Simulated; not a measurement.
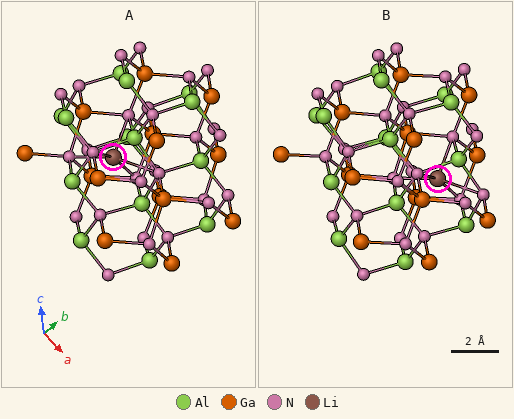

The two relaxed end points of a path for a defect cell of composition LiAl4Ga4N8 (17 atoms in the cell). Style: ball-and-stick. Shown: the atoms within 5.2 Å of the middle of the path, slightly off an axis. The moving atom is ringed, with any periodic copies. Bonds to atoms that aren't drawn are left out.

Method: DFT PBE, scalar-relativistic, plane waves, PAW.

The input:
```yaml
crystal:
  lattice:
    - [1.5861104019, -2.7472238026, 5.1427755772]
    - [1.5861104019, -2.7472238026, -5.1427755772]
    - [3.1722208039, 5.4944476051, 0.0]
  atoms:
    - { symbol: Al, position: [0.998257697, 0.0068597227, 0.5034260638] }
    - { symbol: Al, position: [0.5099336813, 0.5137327917, 0.5219767641] }
    - { symbol: Al, position: [0.9992455545, -0.0190087057, -0.0054836563] }
    - { symbol: Al, position: [0.5152141061, 0.4969596537, -0.0054866763] }
    - { symbol: Ga, position: [0.8991707886, 0.4206418924, 0.3333348556] }
    - { symbol: Ga, position: [0.4143794104, 0.9358540962, 0.333331811] }
    - { symbol: Ga, position: [0.9155765622, 0.4097665249, 0.823650518] }
    - { symbol: Ga, position: [0.4222044115, 0.915824173, 0.8363393211] }
    - { symbol: "N", position: [0.7112769867, 0.6167869363, 0.3373215417] }
    - { symbol: "N", position: [0.2222240077, 0.1277385108, 0.3373226649] }
    - { symbol: "N", position: [0.7336788949, 0.6037449828, 0.8357311449] }
    - { symbol: "N", position: [0.2284067064, 0.1098044099, 0.8365220761] }
    - { symbol: "N", position: [0.8101622482, 0.1869454678, 0.4954210581] }
    - { symbol: "N", position: [0.3102950992, 0.6888493706, 0.497452838] }
    - { symbol: "N", position: [0.824112318, 0.1797912908, -0.0011890477] }
    - { symbol: "N", position: [0.3207121417, 0.676386918, -0.0011909821] }
    - { symbol: Li, position: [0.2181528044, 0.4577847188, 0.1742458576] }
basis:
  ecutwfc: 420
  xc_grid: 2
kpoints:
  mp_grid: { grid: [2, 2, 2], shift: [0.5, 0.5, 0.5] }
hamiltonian:
  xc: pbe
scf:
  occupations: { method: gaussian, width: 0.02 }
output:
  forces: true
neb:
  images: 3
  f_tol: 0.05
  max_iterations: 70
  order_check: false
  final_atoms:
    - { symbol: Al, position: [1.0082439723, 0.0120430828, 0.5219767641] }
    - { symbol: Al, position: [0.4965663411, 0.5051683668, 0.5034260638] }
    - { symbol: Al, position: [1.0135250494, -0.0047292108, -0.0054836563] }
    - { symbol: Al, position: [0.49755367, 0.4792992176, -0.0054866763] }
    - { symbol: Ga, position: [0.9126929633, 0.4341640671, 0.3333348556] }
    - { symbol: Ga, position: [0.3974777148, 0.9189524006, 0.333331811] }
    - { symbol: Ga, position: [0.9205151482, 0.4141349096, 0.8363393211] }
    - { symbol: Ga, position: [0.4138839931, 0.9080739558, 0.823650518] }
    - { symbol: "N", position: [0.7205346053, 0.6260445549, 0.3373215417] }
    - { symbol: "N", position: [0.2095841541, 0.1150986572, 0.3373226649] }
    - { symbol: "N", position: [0.7267176663, 0.6081153697, 0.8365220761] }
    - { symbol: "N", position: [0.2319861621, 0.10205225, 0.8357311449] }
    - { symbol: "N", position: [0.8086034675, 0.1871577388, 0.497452838] }
    - { symbol: "N", position: [0.3084755903, 0.6852588099, 0.4954210581] }
    - { symbol: "N", position: [0.8190196615, 0.1746986343, -0.0011890477] }
    - { symbol: "N", position: [0.3224220999, 0.6780968762, -0.0011909821] }
    - { symbol: Li, position: [0.7164611388, 0.9560930533, 0.1742458576] }
```

Command:
```bash
dft run input.yaml --threads 4 --pin off --max-ram 10240MiB --backend cpu --events-out ev --progress --plain --runs-dir out
```

> What barrier does the band find between them, and by what path?

The barrier is about 0.99 eV in both directions, with image 2 at the top; the ends have the same energy. The Li atom travels furthest, 3.16 Å from end to end, along [1 1 0], on a path that bends up to 0.43 Å away from the straight line. At the highest image its nearest neighbour (N) is 1.82 Å away, against 1.91 Å at the start, and the surrounding atoms stand up to 0.45 Å off the mean of their end positions. The band converged in 19 iterations, with a climbing image at the top.

Energies of the converged images:

```
image  path (Å)  E (eV)
    0      0.00   0.000
    1      0.78   0.524
    2      1.57   0.987
    3      2.69   0.855
    4      3.82   0.000
```

The geometry at the top of the path:

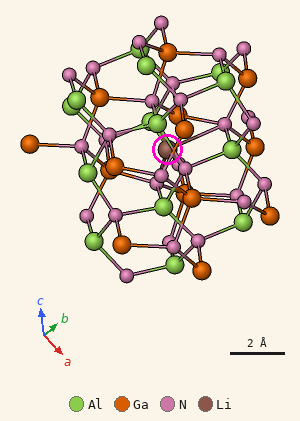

Limits of the set-up: the cell has an odd number of electrons but was run without spin polarisation; the k-point mesh may be coarse for a cell with partly filled bands; the periodic images lie only 6.0 Å apart, so the values are limited by the cell's size.

The run took 68 s on 4 threads of AMD EPYC 9B14 (Zen 4), on a shared host, peak memory 0.84 GiB.
